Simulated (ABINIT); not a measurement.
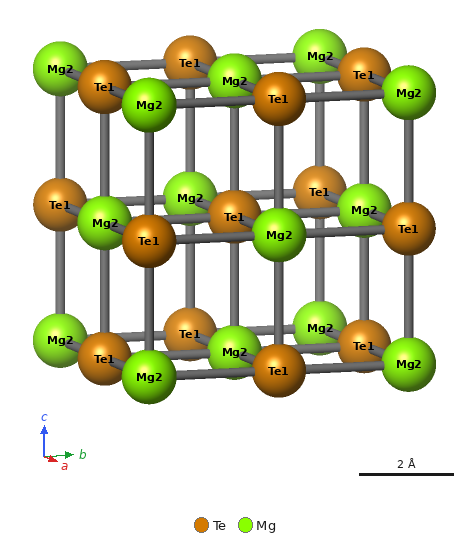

*The structure as given in the input (ball-and-stick view of the cell 4 times as large as that of the calculation, set on its symmetry axes, seen slightly off an axis; atoms are numbered from 1 in the order of the input).*

Near neighbours in the crystal (not all of them lie inside the picture): Te has 6 Mg at 2.92 Å; Mg has 6 Te at 2.92 Å.

## MgTe: dielectric calculation (part 1 of 2)

System: MgTe (Fm-3m, 2 atoms in the cell).
Method: Kohn-Sham DFT of a periodic cell, LDA, HGH LDA, no spin polarisation (ABINIT 10.8.3).

The structure derives from a Materials Project entry.

### Log
```
.Version 10.8.3 of ABINIT
 DATASET    1 : space group Fm -3 m (#225); Bravais cF (face-center cubic)
================================================================================
 Values of the parameters that define the memory need for DATASET  1.
     intxc =       0    ionmov =       0      iscf =       7    lmnmax =       6
     lnmax =       6     mgfft =      30  mpssoang =       3    mqgrid =    3001
     natom =       2  nloc_mem =       1    nspden =       1   nspinor =       1
    nsppol =       1      nsym =      48    n1xccc =       0    ntypat =       2
    occopt =       1   xclevel =       1
       mpw =        1245          nfft =       27000          nkpt =          10
================================================================================
================================================================================

 DATASET    2 : space group Fm -3 m (#225); Bravais cF (face-center cubic)
================================================================================
 Values of the parameters that define the memory need for DATASET  2 (RF).
     intxc =       0      iscf =      -3    lmnmax =       6     lnmax =       6
     mgfft =      30  mpssoang =       3    mqgrid =    3001     natom =       2
  nloc_mem =       1    nspden =       1   nspinor =       1    nsppol =       1
      nsym =      48    n1xccc =       0    ntypat =       2    occopt =       1
   xclevel =       1
      nfft =       27000          nkpt =         128
================================================================================
================================================================================

 DATASET    3 : space group Fm -3 m (#225); Bravais cF (face-center cubic)
================================================================================
 Values of the parameters that define the memory need for DATASET  3 (RF).
     intxc =       0      iscf =       7    lmnmax =       6     lnmax =       6
     mgfft =      30  mpssoang =       3    mqgrid =    3001     natom =       2
  nloc_mem =       1    nspden =       1   nspinor =       1    nsppol =       1
      nsym =      48    n1xccc =       0    ntypat =       2    occopt =       1
   xclevel =       1
      nfft =       27000          nkpt =         128
================================================================================
================================================================================

--------------------------------------------------------------------------------
------------- Echo of variables that govern the present computation ------------
--------------------------------------------------------------------------------
 -outvars: echo values of preprocessed input variables --------
            acell      7.8148649188E+00  7.8148649188E+00  7.8148649188E+00 Bohr
              amu      1.27600000E+02  2.43050000E+01
          chkprim           0
      chksymtnons           0
           diemac      6.00000000E+00
             ecut      1.80000000E+01 Hartree
           ecutsm      5.00000000E-01 Hartree
           getddk1          0
           getddk2          0
           getddk3          2
           getwfk1          0
           getwfk2          1
           getwfk3          1
             iscf1          7
             iscf2         -3
             iscf3          7
              ixc           7
           jdtset        1    2    3
                       outvar_i_n : Printing only first  50 k-points.
           kptopt1          1
           kptopt2          2
           kptopt3          2
         kptrlatt        4   -4    4     -4    4    4     -4   -4    4
          kptrlen      4.42075518E+01
            natom           2
            nband1          4
            nband2          4
            nband3          4
           ndtset           3
            ngfft          30      30      30
             nkpt1         10
             nkpt2        128
             nkpt3        128
             nqpt1          0
             nqpt2          1
             nqpt3          1
            nstep          80
             nsym          48
           ntypat           2
        optdriver1          0
        optdriver2          1
        optdriver3          1
           prtden           0
        prtebands           0
           prteig           0
            prtwf1          1
            prtwf2          1
            prtwf3          0
           rfelfd1          0
           rfelfd2          2
           rfelfd3          3
            rprim      0.0000000000E+00  7.0710678120E-01  7.0710678120E-01
                       7.0710678120E-01  0.0000000000E+00  7.0710678120E-01
                       7.0710678120E-01  7.0710678120E-01  0.0000000000E+00
           shiftk      5.00000000E-01  5.00000000E-01  5.00000000E-01
          spgroup         225
           tolsym      1.00000000E-06
           tolvrs1     1.00000000E-15
           tolvrs2     0.00000000E+00
           tolvrs3     1.00000000E-08
           tolwfr1     0.00000000E+00
           tolwfr2     1.00000000E-18
           tolwfr3     0.00000000E+00
            typat      1  2
                       outvars : Printing only first  50 k-points.
           xangst      2.9242036200E+00  2.9242036200E+00  2.9242036200E+00
                       0.0000000000E+00  0.0000000000E+00  0.0000000000E+00
            xcart      5.5259439782E+00  5.5259439782E+00  5.5259439782E+00
                       0.0000000000E+00  0.0000000000E+00  0.0000000000E+00
             xred      5.0000000000E-01  5.0000000000E-01  5.0000000000E-01
                       0.0000000000E+00  0.0000000000E+00  0.0000000000E+00
            znucl       52.00000   12.00000

================================================================================

 chkinp: Checking input parameters for consistency, jdtset=   1.

 chkinp: Checking input parameters for consistency, jdtset=   2.

 chkinp: Checking input parameters for consistency, jdtset=   3.

================================================================================
== DATASET  1 ==================================================================

--- !DatasetInfo
iteration_state: {dtset: 1, }
dimensions: {natom: 2, nkpt: 10, mband: 4, nsppol: 1, nspinor: 1, nspden: 1, mpw: 1245, }
cutoff_energies: {ecut:  18.0, pawecutdg:  -1.0, }
electrons: {nelect:   8.00000000E+00, charge:   0.00000000E+00, occopt:   1.00000000E+00, tsmear:   1.00000000E-02, }
meta: {optdriver: 0, ionmov: 0, optcell: 0, iscf: 7, paral_kgb: 0, }
...

 Exchange-correlation functional for the present dataset will be:
  LDA: Perdew-Wang 92 LSD fit to Ceperley-Alder data - ixc=7
  J.P.Perdew and Y.Wang, PRB 45, 13244 (1992)

 Real(R)+Recip(G) space primitive vectors, cartesian coordinates (Bohr,Bohr^-1):
 R(1)=  0.0000000  5.5259440  5.5259440  G(1)= -0.0904823  0.0904823  0.0904823
 R(2)=  5.5259440  0.0000000  5.5259440  G(2)=  0.0904823 -0.0904823  0.0904823
 R(3)=  5.5259440  5.5259440  0.0000000  G(3)=  0.0904823  0.0904823 -0.0904823
 Unit cell volume ucvol=  3.3748108E+02 bohr^3
 Angles (23,13,12)=  6.00000000E+01  6.00000000E+01  6.00000000E+01 degrees

 getcut: wavevector=  0.0000  0.0000  0.0000  ngfft=  30  30  30
         ecut(hartree)=     18.000   => boxcut(ratio)=   2.01224

--- Pseudopotential description ------------------------------------------------
- pspini: atom type   1  psp file is ./Te.hgh
  52.00000   6.00000     10605                znucl, zion, pspdat
    3    1    2    0      2001   0.00000      pspcod,pspxc,lmax,lloc,mmax,r2well

 pspatm : COMMENT -
  the projectors are not normalized,
  so that the KB energies are not consistent with
  definition in PRB44, 8503 (1991).
  However, this does not influence the results obtained hereafter.

- pspini: atom type   2  psp file is ./Mg.hgh
  12.00000   2.00000     10605                znucl, zion, pspdat
    3    1    1    0      2001   0.00000      pspcod,pspxc,lmax,lloc,mmax,r2well

 pspatm : COMMENT -
  the projectors are not normalized,
  so that the KB energies are not consistent with
  definition in PRB44, 8503 (1991).
  However, this does not influence the results obtained hereafter.

   2.67334960E+02                                ecore*ucvol(ha*bohr**3)
--------------------------------------------------------------------------------

================================================================================

--- !BeginCycle
iteration_state: {dtset: 1, }
solver: {iscf: 7, nstep: 80, nline: 4, wfoptalg: 0, }
tolerances: {tolvrs: 1.00E-15, }
...

     iter   Etot(hartree)      deltaE(h)  residm     vres2
 ETOT  1  -9.2002847860806    -9.200E+00 4.420E-02 5.695E+00
 ETOT  2  -9.2046238877044    -4.339E-03 5.395E-07 9.958E-02
 ETOT  3  -9.2046408136193    -1.693E-05 2.430E-07 5.724E-04
 ETOT  4  -9.2046409522514    -1.386E-07 2.048E-09 1.660E-05
 ETOT  5  -9.2046409571034    -4.852E-09 4.232E-11 6.627E-08
 ETOT  6  -9.2046409571201    -1.670E-11 3.762E-13 2.579E-10
 ETOT  7  -9.2046409571201    -7.105E-14 2.916E-15 1.598E-12
 ETOT  8  -9.2046409571202    -7.816E-14 2.707E-17 3.495E-14
 ETOT  9  -9.2046409571202     3.375E-14 8.943E-19 7.608E-16

 At SCF step    9       vres2   =  7.61E-16 < tolvrs=  1.00E-15 =>converged.

 Cartesian components of stress tensor (hartree/bohr^3)
  sigma(1 1)=  1.66773707E-06  sigma(3 2)=  0.00000000E+00
  sigma(2 2)=  1.66773707E-06  sigma(3 1)=  0.00000000E+00
  sigma(3 3)=  1.66773707E-06  sigma(2 1)=  0.00000000E+00

--- !ResultsGS
iteration_state: {dtset: 1, }
comment   : Summary of ground state results
lattice_vectors:
- [  0.0000000,   5.5259440,   5.5259440, ]
- [  5.5259440,   0.0000000,   5.5259440, ]
- [  5.5259440,   5.5259440,   0.0000000, ]
lattice_lengths: [   7.81486,    7.81486,    7.81486, ]
lattice_angles: [ 60.000,  60.000,  60.000, ] # degrees, (23, 13, 12)
lattice_volume:   3.3748108E+02
convergence: {deltae:  3.375E-14, res2:  7.608E-16, residm:  8.943E-19, diffor: null, }
etotal    :  -9.20464096E+00
entropy   :   0.00000000E+00
fermie    :   9.21311303E-02
cartesian_stress_tensor: # hartree/bohr^3
- [  1.66773707E-06,   0.00000000E+00,   0.00000000E+00, ]
- [  0.00000000E+00,   1.66773707E-06,   0.00000000E+00, ]
- [  0.00000000E+00,   0.00000000E+00,   1.66773707E-06, ]
pressure_GPa:  -4.9067E-02
xred      :
- [  5.0000E-01,   5.0000E-01,   5.0000E-01, Te]
- [  0.0000E+00,   0.0000E+00,   0.0000E+00, Mg]
cartesian_forces: # hartree/bohr
- [ -0.00000000E+00,  -0.00000000E+00,  -0.00000000E+00, ]
- [ -0.00000000E+00,  -0.00000000E+00,  -0.00000000E+00, ]
force_length_stats: {min:   0.00000000E+00, max:   0.00000000E+00, mean:   0.00000000E+00, }
...

 Integrated electronic density in atomic spheres:
 ------------------------------------------------
 Atom  Sphere_radius  Integrated_density
    1        2.00000          2.19665172
    2        2.00000          0.29041427
================================================================================

 ----iterations are completed or convergence reached----

 Mean square residual over all n,k,spin=   47.619E-21; max=  89.428E-20
 reduced coordinates (array xred) for    2 atoms
       0.500000000000      0.500000000000      0.500000000000
       0.000000000000      0.000000000000      0.000000000000
 rms dE/dt=  0.0000E+00; max dE/dt=  0.0000E+00; dE/dt below (all hartree)
    1       0.000000000000      0.000000000000      0.000000000000
    2       0.000000000000      0.000000000000      0.000000000000

 cartesian coordinates (angstrom) at end:
    1      2.92420362002417     2.92420362002417     2.92420362002417
    2      0.00000000000000     0.00000000000000     0.00000000000000

 cartesian forces (hartree/bohr) at end:
    1     -0.00000000000000    -0.00000000000000    -0.00000000000000
    2     -0.00000000000000    -0.00000000000000    -0.00000000000000
 frms,max,avg= 0.0000000E+00 0.0000000E+00   0.000E+00  0.000E+00  0.000E+00 h/b

 cartesian forces (eV/Angstrom) at end:
    1     -0.00000000000000    -0.00000000000000    -0.00000000000000
    2     -0.00000000000000    -0.00000000000000    -0.00000000000000
 frms,max,avg= 0.0000000E+00 0.0000000E+00   0.000E+00  0.000E+00  0.000E+00 e/A
 length scales=  7.814864918783  7.814864918783  7.814864918783 bohr
              =  4.135448418500  4.135448418500  4.135448418500 angstroms
 Fermi (or HOMO) energy (hartree) =   0.09213   Average Vxc (hartree)=  -0.31178
 Eigenvalues (hartree) for nkpt=  10  k points:
 kpt#   1, nband=  4, wtk=  0.09375, kpt= -0.1250 -0.2500  0.0000 (reduced coord)
  -0.31850    0.00156    0.06914    0.07319
 prteigrs : prtvol=0 or 1, do not print more k-points.

--- !EnergyTerms
iteration_state     : {dtset: 1, }
comment             : Components of total free energy in Hartree
kinetic             :  2.96156759256011E+00
hartree             :  6.85012777855967E-01
xc                  : -2.30097624868803E+00
Ewald energy        : -9.48019347582436E+00
psp_core            :  7.92147994113569E-01
local_psp           : -2.11829382975187E+00
non_local_psp       :  2.56094232614439E-01
total_energy        : -9.20464095712018E+00
total_energy_eV     : -2.50471040339773E+02
band_energy         : -5.31573942438204E-01
...

 Cartesian components of stress tensor (hartree/bohr^3)
  sigma(1 1)=  1.66773707E-06  sigma(3 2)=  0.00000000E+00
  sigma(2 2)=  1.66773707E-06  sigma(3 1)=  0.00000000E+00
  sigma(3 3)=  1.66773707E-06  sigma(2 1)=  0.00000000E+00

-Cartesian components of stress tensor (GPa)         [Pressure= -4.9067E-02 GPa]
- sigma(1 1)=  4.90665187E-02  sigma(3 2)=  0.00000000E+00
- sigma(2 2)=  4.90665187E-02  sigma(3 1)=  0.00000000E+00
- sigma(3 3)=  4.90665187E-02  sigma(2 1)=  0.00000000E+00

================================================================================
== DATASET  2 ==================================================================

--- !DatasetInfo
iteration_state: {dtset: 2, }
dimensions: {natom: 2, nkpt: 128, mband: 4, nsppol: 1, nspinor: 1, nspden: 1, mpw: 1245, }
cutoff_energies: {ecut:  18.0, pawecutdg:  -1.0, }
electrons: {nelect:   8.00000000E+00, charge:   0.00000000E+00, occopt:   1.00000000E+00, tsmear:   1.00000000E-02, }
meta: {optdriver: 1, rfelfd: 2, }
...

 mkfilename : getwfk/=0, take file _WFK from output of DATASET   1.

 Exchange-correlation functional for the present dataset will be:
  LDA: Perdew-Wang 92 LSD fit to Ceperley-Alder data - ixc=7
  J.P.Perdew and Y.Wang, PRB 45, 13244 (1992)

 Real(R)+Recip(G) space primitive vectors, cartesian coordinates (Bohr,Bohr^-1):
 R(1)=  0.0000000  5.5259440  5.5259440  G(1)= -0.0904823  0.0904823  0.0904823
 R(2)=  5.5259440  0.0000000  5.5259440  G(2)=  0.0904823 -0.0904823  0.0904823
 R(3)=  5.5259440  5.5259440  0.0000000  G(3)=  0.0904823  0.0904823 -0.0904823
 Unit cell volume ucvol=  3.3748108E+02 bohr^3
 Angles (23,13,12)=  6.00000000E+01  6.00000000E+01  6.00000000E+01 degrees
 setup1 : take into account q-point for computing boxcut.

 getcut: wavevector=  0.0000  0.0000  0.0000  ngfft=  30  30  30
         ecut(hartree)=     18.000   => boxcut(ratio)=   2.01224
--------------------------------------------------------------------------------

 ==>  initialize data related to q vector <==

 The list of irreducible perturbations for this q vector is:
    1)    idir= 1    ipert=   3
    2)    idir= 2    ipert=   3
    3)    idir= 3    ipert=   3

================================================================================

--------------------------------------------------------------------------------
 Perturbation wavevector (in red.coord.)   0.000000  0.000000  0.000000
 Perturbation : derivative vs k along direction   1
 The set of symmetries contains only one element for this perturbation.
 symkpt : not enough symmetry to change the number of k points.
```

Cost: the ABINIT run behind this (2 atoms in its input) took 54 s on one thread of Arm Neoverse V1. The host was shared with other jobs, which can slow a run.
